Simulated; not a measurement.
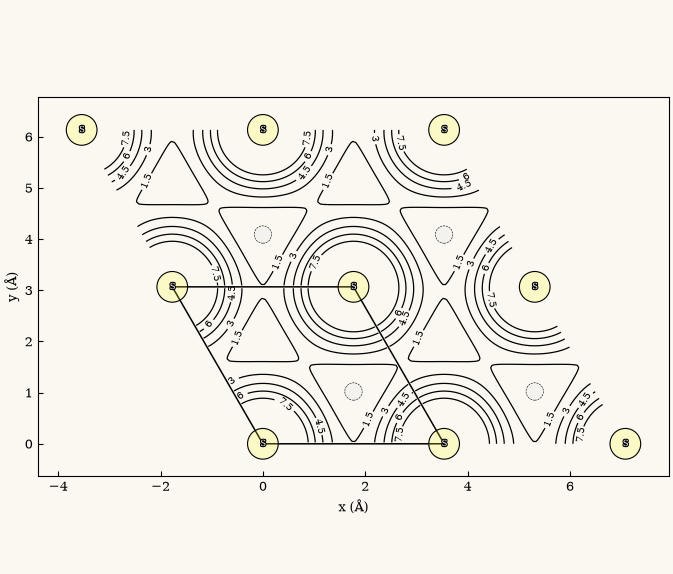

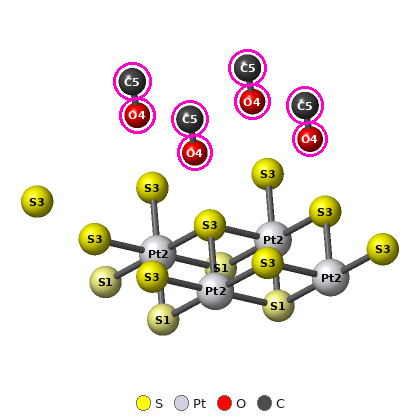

Energy landscape of CO on a two-dimensional sheet of PtS₂ (1T type) (3 atoms of substrate and one adsorbate in a 1 × 1 cell). CO (O end down) is moved over the surface cell at a fixed height above a rigid substrate; the origin of the map has the adsorbate above S3; the height is held at 3.50 Å. Places are given modulo a cell vector. The map is drawn in real space over the plane of the surface. The scan uses a 6 × 6 grid; 10 points were computed and 26 follow by symmetry. All energies are given in meV relative to the lowest grid point. With one adsorbate in each 1 × 1 cell, its nearest image is 3.5 Å away, so neighbouring adsorbates interact. At a fixed height the lowest place need not be the adsorption site. Level of theory: DFT PBE+D3(BJ), scalar-relativistic, plane waves, PAW. Settings: cutoff 420 eV, k-mesh 9×9×1, gaussian smearing 0.05 eV, no spin polarisation.

Drawn: contour lines labelled in meV (none above 7.5), labelled circles for the atoms of the top layer and small ones for the second layer, the outline of one cell of the 2 × 2 shown. Between grid points the surface is interpolated. The second picture is the structure at the lowest point; rings mark the moved atoms.

Question: What does the map say about the system?

Answer: The lowest grid point is at a threefold hollow over a second-layer Pt atom, (4/6, 2/6) of the cell vectors. A higher local minimum lies near a threefold hollow over a third-layer S atom, (2/6, 4/6) of the cell vectors (0.6 meV above the lowest at that grid point). The highest grid point, the top site over a surface S atom, (0/6, 0/6) of the cell vectors, lies 14.0 meV above the lowest. On the interpolated surface the easiest way out of the lowest well to the well at a threefold hollow over a third-layer S atom, (2/6, 4/6) of the cell vectors passes a barrier of about 1.5 meV.

Grid values (meV):

```
second ↓, first →   0/6   1/6  2/6  3/6  4/6   5/6
              5/6  10.7   6.1  1.8  1.8  6.1  10.7
              4/6   4.5   1.8  0.6  1.8  4.5   5.9
              3/6   1.5   1.8  1.8  1.5  1.4   1.4
              2/6   4.5   6.1  4.5  1.4  0.0   1.4
              1/6  10.7  10.7  5.9  1.4  1.4   5.9
              0/6  14.0  10.7  4.5  1.5  4.5  10.7
```

The input of one point:

```yaml
crystal:
  lattice:
    - [3.5415269801, 0.0, 0.0]
    - [-1.7707634901, 3.067052333, 0.0]
    - [0.0, 0.0, 21.4335335844]
  atoms:
    - { symbol: S, position: [0.6666666667, 0.3333333333, 0.1866234508] }
    - { symbol: Pt, position: [0.0, 0.0, 0.2445591517] }
    - { symbol: S, position: [0.3333333333, 0.6666666667, 0.3024948527] }
    - { symbol: O, position: [1.0, 1.0, 0.4657903721] }
    - { symbol: C, position: [1.0, 1.0, 0.5194446142] }
basis:
  ecutwfc: 420
kpoints:
  mp_grid: { grid: [9, 9, 1] }
hamiltonian:
  xc: pbe
  pseudopotentials: { kind: paw, paw: { folder: soft_1 } }
  dispersion: d3bj
scf:
  occupations: { method: gaussian, width: 0.05 }
output:
  forces: true
  eigenvalues: true
efield:
  axis: 3
  dipole_correction: true
  ramp_width: 0.04
```

Each point was launched as `dft run input.yaml --threads 1 --pin off --max-ram 3072MiB --backend cpu --events-out ev --progress --plain --runs-dir out`. The whole map (10 points run) took 2.1 min on 1 thread of Intel(R) Xeon(R) 6975P-C (Granite Rapids), on a shared host.
